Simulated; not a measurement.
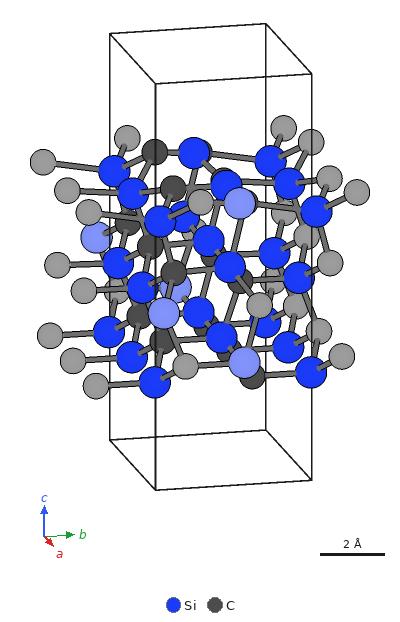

The starting structure (ball-and-stick view of the cell of the calculation, with the vacuum cut short, seen slightly off an axis; neighbours outside the cell are drawn fainter). An atom can appear more than once, as a periodic image.

SiC: geometry relaxation (part 1 of 3)

System: SiC (slab, 24 atoms in the cell).
Method: DFT r2SCAN, scalar-relativistic, plane waves, PAW, no spin polarisation.

The structure derives from an entry of the Crystallography Open Database. The input holds or restrains some coordinates. Forces given for the steps count only the free coordinates. It belongs to a series of runs on one base structure; here: upper atoms moved at random (sigma 0.25 Å), then relaxed.

**Log**
```
Engine: dft, x86_64-unknown-linux-gnu
Pseudopotentials: kind: paw
Pseudopotential: Si, paw, valence charge 4, recommended cutoff 500 eV (meta_gga), Si.paw
Pseudopotential: C, paw, valence charge 4, recommended cutoff 500 eV (meta_gga), C.paw
Functional definition: r2SCAN
  parameter k0 = 0.174
  parameter k1 = 0.065
  parameter a1 = 4.9479
  exchange = r2scan_x(k0 = k0, k1 = k1, a1 = a1)
  correlation = r2scan_c
Crystal: 24 atoms, lattice volume = 658.660 Å³
Basis set: ecut = 500 eV, 16769 PW (Γ), exchange–correlation on 180×160×640 points (64 copies of the dense FFT grid, shifted against one another)
Bands: 72, of which v1, the nominal top of the filled ones, is band 48 counted from 1 (47 counted from 0)
Symmetry: 1 space group operations
Space group: P1 (ITA 1), of the structure as read, at distance tolerance 8.7e-5 Å
k-points: 13 of 25 (time reversal used)
Non-local potential: Si, projectors of the file, l = 0: 2, l = 1: 2, l = 2: 2
Non-local potential: C, projectors of the file, l = 0: 2, l = 1: 2, l = 2: 1
PAW form: soft (Blöchl's): semilocal exchange-correlation on the pseudo side does not see the compensation charge
PAW frozen core: Si, regenerated for the run's functional (the file was generated under x = pbe(κ = 0.804, μ = 0.2195149727645171), c = pbe(β = 0.06672455060314922))
PAW frozen core: C, regenerated for the run's functional (the file was generated under x = pbe(κ = 0.804, μ = 0.2195149727645171), c = pbe(β = 0.06672455060314922))
PAW one-centre angular grid: Si, 302 points (default); XC on 160 Gauss nodes
PAW one-centre angular grid: C, 302 points (default); XC on 239 of its mesh's 2573 points in the sphere
Initial density: superposition of atomic densities (neutral atoms: chi_scale 0, normalization atom), corrected by the library's trained network
Initial wavefunctions: pseudopotential atomic-orbital guess
Functional: x = r2scan, c = r2scan; τ floored in thin density (d = 2e-4 eV/Å³)
SCF iter   1: F=—  HF=-10638.147580 eV  |F-HF|=—  |Δ(HF+E_count)|=         —  Δρ=3.20e-2  dr2=9.50e0  dr2_τ=4.56e0  ethr=1.77e-3  p=-0.119 e·Å  D=-3.28e-2 V/Å  ΔV_dip=0.70 eV  dr2_dipole=6.03e-1  V_vac-E_F(+/−)=5.34/4.64 eV  ⟨swp⟩=8.8  Hψ=5900  notcnv=0  defer=164
efield: sawtooth ramp at fractional position 0.9804 (placed from the atoms, in the widest stretch of the axis that holds none; the zero of the levels goes with the place), width 0.0400; the density the first Hamiltonian is built on has a dipole p = -0.119 e·Å; the dipole correction subtracts the counter field D = -3.28e-2 V/Å, which shifts the + side's vacuum level by +0.70 eV against the − side's; the planar-averaged density in the ramp window peaks in size at 2.7e-4 e/Å³
preconditioner: auto → LDOS  [metal: Δε(μ)=0.050 eV  Ē_g=11.565 eV  σ=0.050 eV  W_gap=0.43  n_scr=84 (ndim 8)  ℏωp=14.2 eV  f_vac=0.541  D(μ)=5.57/eV (n_scr^D=18)  β→1.0]
SCF iter   2: F=—  HF=-10637.628368 eV  |F-HF|=—  |Δ(HF+E_count)|=   5.19e-1  Δρ=1.93e-2  dr2=2.45e0  dr2_τ=5.49e-1  ethr=1.77e-3  p=0.061 e·Å  D=1.69e-2 V/Å  ΔV_dip=-0.36 eV  dr2_dipole=2.06e-2  V_vac-E_F(+/−)=4.40/4.75 eV  ⟨swp⟩=5.1  Hψ=2404  notcnv=0  defer=234
SCF iter   3: F=—  HF=-10637.219551 eV  |F-HF|=—  |Δ(HF+E_count)|=   4.09e-1  Δρ=5.62e-3  dr2=3.40e-1  dr2_τ=2.07e-2  ethr=1.77e-3  p=0.025 e·Å  D=6.74e-3 V/Å  ΔV_dip=-0.14 eV  dr2_dipole=4.48e-3  V_vac-E_F(+/−)=4.62/4.77 eV  ⟨swp⟩=3.5  Hψ=1553  notcnv=0  defer=243
SCF iter   4: F=—  HF=-10637.166282 eV  |F-HF|=—  |Δ(HF+E_count)|=   5.33e-2  Δρ=2.06e-3  dr2=4.70e-2  dr2_τ=1.91e-3  ethr=3.54e-4  p=0.029 e·Å  D=7.94e-3 V/Å  ΔV_dip=-0.17 eV  dr2_dipole=3.53e-3  V_vac-E_F(+/−)=4.58/4.75 eV  ⟨swp⟩=3.2  Hψ=1503  notcnv=0  defer=248
SCF iter   5: F=—  HF=-10637.164615 eV  |F-HF|=—  |Δ(HF+E_count)|=   1.67e-3  Δρ=9.70e-4  dr2=1.41e-2  dr2_τ=5.47e-4  ethr=4.90e-5  p=0.037 e·Å  D=1.02e-2 V/Å  ΔV_dip=-0.22 eV  dr2_dipole=1.77e-3  V_vac-E_F(+/−)=4.54/4.75 eV  ⟨swp⟩=2.0  Hψ=1392  notcnv=0  defer=248
SCF iter   6: F=—  HF=-10637.163564 eV  |F-HF|=—  |Δ(HF+E_count)|=   1.05e-3  Δρ=4.70e-4  dr2=2.20e-3  dr2_τ=5.76e-5  ethr=1.47e-5  p=0.041 e·Å  D=1.12e-2 V/Å  ΔV_dip=-0.24 eV  dr2_dipole=3.37e-4  V_vac-E_F(+/−)=4.52/4.76 eV  ⟨swp⟩=2.0  Hψ=1202  notcnv=0  defer=248
SCF iter   7: F=—  HF=-10637.164032 eV  |F-HF|=—  |Δ(HF+E_count)|=   4.68e-4  Δρ=2.10e-4  dr2=4.65e-4  dr2_τ=3.42e-5  ethr=2.29e-6  p=0.043 e·Å  D=1.19e-2 V/Å  ΔV_dip=-0.25 eV  dr2_dipole=2.33e-6  V_vac-E_F(+/−)=4.51/4.77 eV  ⟨swp⟩=2.1  Hψ=1365  notcnv=0  defer=248
SCF iter   8: F=—  HF=-10637.164010 eV  |F-HF|=—  |Δ(HF+E_count)|=   2.25e-5  Δρ=6.90e-5  dr2=3.23e-5  dr2_τ=1.98e-6  ethr=4.84e-7  p=0.044 e·Å  D=1.20e-2 V/Å  ΔV_dip=-0.25 eV  dr2_dipole=2.29e-7  V_vac-E_F(+/−)=4.51/4.77 eV  ⟨swp⟩=2.0  Hψ=1296  notcnv=0  defer=248
SCF iter   9: F=—  HF=-10637.164028 eV  |F-HF|=—  |Δ(HF+E_count)|=   1.78e-5  Δρ=3.73e-5  dr2=1.04e-5  dr2_τ=4.86e-7  ethr=1.04e-8  p=0.044 e·Å  D=1.20e-2 V/Å  ΔV_dip=-0.25 eV  dr2_dipole=3.51e-10  V_vac-E_F(+/−)=4.51/4.77 eV  ⟨swp⟩=37.3  Hψ=14852  notcnv=0
SCF iter  10: F=-10637.164031 eV  HF=-10637.164031 eV  |F-HF|=1.71e-7  |Δ(HF+E_count)|=   3.00e-6  Δρ=1.71e-5  dr2=2.13e-6  dr2_τ=9.33e-8  ethr=1.04e-8  p=0.044 e·Å  D=1.20e-2 V/Å  ΔV_dip=-0.25 eV  dr2_dipole=2.25e-8  V_vac-E_F(+/−)=4.51/4.77 eV  ⟨swp⟩=20.3  Hψ=9633  notcnv=0
SCF 1 converged in 10 iterations: F = -10637.164031 eV  dr2 = 2.13e-6
  greatest PAW one-centre occupation: 0.791 electrons in one spin orbital (limit 2), on the Si atom at site 20 (counted from 0), in its partial waves of l = 0
relax step   1: F+E_penalty+E_count = -10637.16403083 eV  Δ(F+E_penalty+E_count) = +0.000e0 eV  max|allowed force component| = 1.233e2 eV/Å  Δτ_max = 0.0000 Å  (10 SCF iters, dr2 threshold 1.00e-5 eV, accepted)
Initial density: handed on by an earlier stage of this run
Initial wavefunctions: those handed on with the density
SCF iter   1: F=—  HF=-10675.753444 eV  |F-HF|=—  |Δ(HF+E_count)|=         —  Δρ=2.60e-2  dr2=5.59e0  dr2_τ=1.96e0  ethr=3.10e-3  p=0.044 e·Å  D=1.20e-2 V/Å  ΔV_dip=-0.25 eV  dr2_dipole=1.76e-2  V_vac-E_F(+/−)=4.74/5.00 eV  ⟨swp⟩=6.2  Hψ=3402  notcnv=0  defer=189
efield: sawtooth ramp at fractional position 0.9804 (handed on by an earlier solve), width 0.0400; the density the first Hamiltonian is built on has a dipole p = 0.044 e·Å; the dipole correction subtracts the counter field D = 1.20e-2 V/Å, which shifts the + side's vacuum level by -0.25 eV against the − side's; the planar-averaged density in the ramp window peaks in size at 9.8e-8 e/Å³
preconditioner: auto → Resta (q_TF=auto, 1.979 Å⁻¹)  ε∞=2.5  [insulator: Δε(μ)=0.466 eV  Ē_g=11.466 eV  σ=0.050 eV  W_gap=1.00  n_scr=84 (ndim 8)  ℏωp=14.2 eV  f_vac=0.543  D(μ)=0.00/eV (n_scr^D=0)  ε∞_Penn≈2.5  vacuum switching on, ρ_ref=9.5e-3 e/Å³]
SCF iter   2: F=—  HF=-10674.581480 eV  |F-HF|=—  |Δ(HF+E_count)|=    1.17e0  Δρ=8.85e-3  dr2=4.77e-1  dr2_τ=5.62e-2  ethr=3.10e-3  p=0.112 e·Å  D=3.07e-2 V/Å  ΔV_dip=-0.65 eV  dr2_dipole=3.77e-2  V_vac-E_F(+/−)=4.37/5.02 eV  ⟨swp⟩=3.0  Hψ=1730  notcnv=0  defer=250
SCF iter   3: F=—  HF=-10674.528591 eV  |F-HF|=—  |Δ(HF+E_count)|=   5.29e-2  Δρ=4.00e-3  dr2=1.23e-1  dr2_τ=6.41e-3  ethr=4.97e-4  p=-0.006 e·Å  D=-1.67e-3 V/Å  ΔV_dip=0.04 eV  dr2_dipole=2.21e-2  V_vac-E_F(+/−)=4.89/4.85 eV  ⟨swp⟩=3.1  Hψ=1310  notcnv=0  defer=250
SCF iter   4: F=—  HF=-10674.550303 eV  |F-HF|=—  |Δ(HF+E_count)|=   2.17e-2  Δρ=1.70e-3  dr2=1.12e-1  dr2_τ=1.37e-3  ethr=1.28e-4  p=0.084 e·Å  D=2.30e-2 V/Å  ΔV_dip=-0.49 eV  dr2_dipole=5.56e-2  V_vac-E_F(+/−)=4.65/5.14 eV  ⟨swp⟩=2.7  Hψ=1762  notcnv=0  defer=248
SCF iter   5: F=—  HF=-10674.535230 eV  |F-HF|=—  |Δ(HF+E_count)|=   1.51e-2  Δρ=6.75e-4  dr2=2.56e-3  dr2_τ=1.59e-4  ethr=1.16e-4  p=0.013 e·Å  D=3.48e-3 V/Å  ΔV_dip=-0.07 eV  dr2_dipole=1.57e-5  V_vac-E_F(+/−)=4.87/4.94 eV  ⟨swp⟩=2.2  Hψ=1034  notcnv=0  defer=248
SCF iter   6: F=—  HF=-10674.536655 eV  |F-HF|=—  |Δ(HF+E_count)|=   1.42e-3  Δρ=2.00e-4  dr2=2.97e-4  dr2_τ=1.58e-5  ethr=2.66e-6  p=0.009 e·Å  D=2.35e-3 V/Å  ΔV_dip=-0.05 eV  dr2_dipole=6.63e-6  V_vac-E_F(+/−)=4.90/4.95 eV  ⟨swp⟩=2.2  Hψ=1638  notcnv=0  defer=246
SCF iter   7: F=—  HF=-10674.536803 eV  |F-HF|=—  |Δ(HF+E_count)|=   1.48e-4  Δρ=7.84e-5  dr2=6.13e-5  dr2_τ=5.43e-6  ethr=3.09e-7  p=0.008 e·Å  D=2.11e-3 V/Å  ΔV_dip=-0.04 eV  dr2_dipole=1.14e-7  V_vac-E_F(+/−)=4.91/4.95 eV  ⟨swp⟩=2.1  Hψ=1223  notcnv=0  defer=246
SCF iter   8: F=-10674.536818 eV  HF=-10674.536820 eV  |F-HF|=2.93e-6  |Δ(HF+E_count)|=   1.78e-5  Δρ=3.41e-5  dr2=1.31e-5  dr2_τ=8.15e-7  ethr=6.39e-8  p=0.007 e·Å  D=1.96e-3 V/Å  ΔV_dip=-0.04 eV  dr2_dipole=3.74e-7  V_vac-E_F(+/−)=4.91/4.96 eV  ⟨swp⟩=31.1  Hψ=13535  notcnv=0
SCF 2 converged in 8 iterations: F = -10674.536818 eV  dr2 = 1.31e-5
[... from here on the iterations of each SCF are left out, up to the last one ...]
relax step   2: F+E_penalty+E_count = -10674.53681752 eV  Δ(F+E_penalty+E_count) = -3.737e1 eV  max|allowed force component| = 3.184e1 eV/Å  Δτ_max = 0.1934 Å  (8 SCF iters, dr2 threshold 1.00e-4 eV, accepted)
efield: sawtooth ramp at fractional position 0.9804 (handed on by an earlier solve), width 0.0400; the density the first Hamiltonian is built on has a dipole p = 0.007 e·Å; the dipole correction subtracts the counter field D = 1.96e-3 V/Å, which shifts the + side's vacuum level by -0.04 eV against the − side's; the planar-averaged density in the ramp window peaks in size at 8.9e-8 e/Å³
preconditioner: auto → Resta (q_TF=auto, 1.979 Å⁻¹)  ε∞=2.5  [insulator: Δε(μ)=0.633 eV  Ē_g=11.566 eV  σ=0.050 eV  W_gap=1.00  n_scr=84 (ndim 8)  ℏωp=14.2 eV  f_vac=0.542  D(μ)=0.00/eV (n_scr^D=0)  ε∞_Penn≈2.5  vacuum switching on, ρ_ref=9.7e-3 e/Å³]
SCF 3 converged in 7 iterations: F = -10682.122900 eV  dr2 = 4.67e-5
relax step   3: F+E_penalty+E_count = -10682.12289953 eV  Δ(F+E_penalty+E_count) = -7.586e0 eV  max|allowed force component| = 1.257e1 eV/Å  Δτ_max = 0.1977 Å  (7 SCF iters, dr2 threshold 1.00e-4 eV, accepted)
efield: sawtooth ramp at fractional position 0.9804 (handed on by an earlier solve), width 0.0400; the density the first Hamiltonian is built on has a dipole p = 0.030 e·Å; the dipole correction subtracts the counter field D = 8.19e-3 V/Å, which shifts the + side's vacuum level by -0.17 eV against the − side's; the planar-averaged density in the ramp window peaks in size at 6.9e-8 e/Å³
preconditioner: auto → Resta (q_TF=auto, 1.979 Å⁻¹)  ε∞=2.5  [insulator: Δε(μ)=0.698 eV  Ē_g=11.531 eV  σ=0.050 eV  W_gap=1.00  n_scr=84 (ndim 8)  ℏωp=14.2 eV  f_vac=0.538  D(μ)=0.00/eV (n_scr^D=0)  ε∞_Penn≈2.5  vacuum switching on, ρ_ref=9.6e-3 e/Å³]
SCF 4 converged in 7 iterations: F = -10684.400468 eV  dr2 = 1.25e-5
relax step   4: F+E_penalty+E_count = -10684.40046841 eV  Δ(F+E_penalty+E_count) = -2.278e0 eV  max|allowed force component| = 1.253e0 eV/Å  Δτ_max = 0.2000 Å  (7 SCF iters, dr2 threshold 1.00e-4 eV, accepted)
efield: sawtooth ramp at fractional position 0.9804 (handed on by an earlier solve), width 0.0400; the density the first Hamiltonian is built on has a dipole p = 0.039 e·Å; the dipole correction subtracts the counter field D = 1.07e-2 V/Å, which shifts the + side's vacuum level by -0.23 eV against the − side's; the planar-averaged density in the ramp window peaks in size at 7.0e-8 e/Å³
preconditioner: auto → Resta (q_TF=auto, 1.979 Å⁻¹)  ε∞=2.5  [insulator: Δε(μ)=0.785 eV  Ē_g=11.563 eV  σ=0.050 eV  W_gap=1.00  n_scr=84 (ndim 8)  ℏωp=14.2 eV  f_vac=0.538  D(μ)=0.00/eV (n_scr^D=0)  ε∞_Penn≈2.5  vacuum switching on, ρ_ref=9.7e-3 e/Å³]
SCF 5 converged in 6 iterations: F = -10684.465316 eV  dr2 = 8.49e-6
relax step   5: F+E_penalty+E_count = -10684.46531631 eV  Δ(F+E_penalty+E_count) = -6.485e-2 eV  max|allowed force component| = 1.036e-1 eV/Å  Δτ_max = 0.0669 Å  (6 SCF iters, dr2 threshold 9.81e-5 eV, accepted)
efield: sawtooth ramp at fractional position 0.9804 (handed on by an earlier solve), width 0.0400; the density the first Hamiltonian is built on has a dipole p = 0.029 e·Å; the dipole correction subtracts the counter field D = 8.03e-3 V/Å, which shifts the + side's vacuum level by -0.17 eV against the − side's; the planar-averaged density in the ramp window peaks in size at 7.3e-8 e/Å³
preconditioner: auto → Resta (q_TF=auto, 1.979 Å⁻¹)  ε∞=2.5  [insulator: Δε(μ)=0.784 eV  Ē_g=11.548 eV  σ=0.050 eV  W_gap=1.00  n_scr=84 (ndim 8)  ℏωp=14.2 eV  f_vac=0.538  D(μ)=0.00/eV (n_scr^D=0)  ε∞_Penn≈2.5  vacuum switching on, ρ_ref=9.7e-3 e/Å³]
SCF 6 converged in 7 iterations: F = -10684.467081 eV  dr2 = 7.31e-8
relax step   6: F+E_penalty+E_count = -10684.46708056 eV  Δ(F+E_penalty+E_count) = -1.764e-3 eV  max|allowed force component| = 1.639e-2 eV/Å  Δτ_max = 0.0138 Å  (7 SCF iters, dr2 threshold 6.71e-7 eV, accepted)
efield: sawtooth ramp at fractional position 0.9804 (handed on by an earlier solve), width 0.0400; the density the first Hamiltonian is built on has a dipole p = 0.031 e·Å; the dipole correction subtracts the counter field D = 8.41e-3 V/Å, which shifts the + side's vacuum level by -0.18 eV against the − side's; the planar-averaged density in the ramp window peaks in size at 7.1e-8 e/Å³
preconditioner: auto → Resta (q_TF=auto, 1.979 Å⁻¹)  ε∞=2.5  [insulator: Δε(μ)=0.784 eV  Ē_g=11.546 eV  σ=0.050 eV  W_gap=1.00  n_scr=84 (ndim 8)  ℏωp=14.2 eV  f_vac=0.538  D(μ)=0.00/eV (n_scr^D=0)  ε∞_Penn≈2.5  vacuum switching on, ρ_ref=9.7e-3 e/Å³]
SCF 7 converged in 2 iterations: F = -10684.467081 eV  dr2 = 2.49e-8
relax step   7: F+E_penalty+E_count = -10684.46708058 eV  Δ(F+E_penalty+E_count) = -2.664e-8 eV  max|allowed force component| = 1.645e-2 eV/Å  Δτ_max = 0.0000 Å  (2 SCF iters, accepted)
iter 1 solved again at ethr=2.58e-11 eV; its pass at ethr=3.10e-3 eV (dr2=2.48e-8 eV) is discarded
SCF iter   1: F=—  HF=-10684.467081 eV  |F-HF|=—  |Δ(HF+E_count)|=         —  Δρ=1.80e-6  dr2=2.49e-8  dr2_τ=1.41e-9  ethr=2.58e-11  p=0.031 e·Å  D=8.42e-3 V/Å  ΔV_dip=-0.18 eV  dr2_dipole=1.99e-9  V_vac-E_F(+/−)=4.95/5.12 eV  ⟨swp⟩=1.1  Hψ=2508  notcnv=0
efield: sawtooth ramp at fractional position 0.9804 (kept from the solve that this one continues, or follows in the run), width 0.0400; the density the first Hamiltonian is built on has a dipole p = 0.031 e·Å; the dipole correction subtracts the counter field D = 8.42e-3 V/Å, which shifts the + side's vacuum level by -0.18 eV against the − side's; the planar-averaged density in the ramp window peaks in size at 7.1e-8 e/Å³
SCF iter   2: F=-10684.467081 eV  HF=-10684.467081 eV  |F-HF|=9.44e-10  |Δ(HF+E_count)|=   1.33e-8  Δρ=1.09e-6  dr2=1.04e-8  dr2_τ=4.38e-10  ethr=2.58e-11  p=0.031 e·Å  D=8.42e-3 V/Å  ΔV_dip=-0.18 eV  dr2_dipole=2.85e-9  V_vac-E_F(+/−)=4.95/5.12 eV  ⟨swp⟩=11.8  Hψ=6872  notcnv=0
SCF 8 converged in 2 iterations: F = -10684.467081 eV  dr2 = 1.04e-8
```

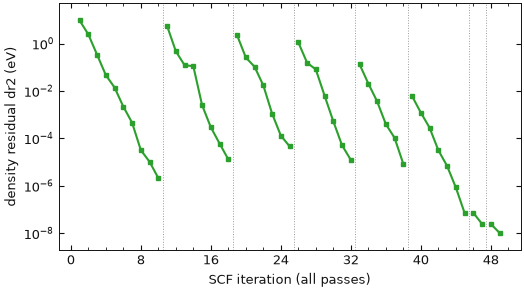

Convergence of the self-consistent field: density residual dr2 against the SCF iteration. Dotted lines part the SCF passes that the log prints in full.

The r2SCAN relaxation behind this (24 atoms in its input) needed 15 min (wall time) on 4 threads of AMD EPYC (Zen 3), with a peak memory of 2.8 GiB. The command was `dft run input.yaml --threads 4 --pin off --max-ram 10240MiB --backend cpu --events-out ev --progress --plain --runs-dir out`. The host was shared, and the program was a development build.
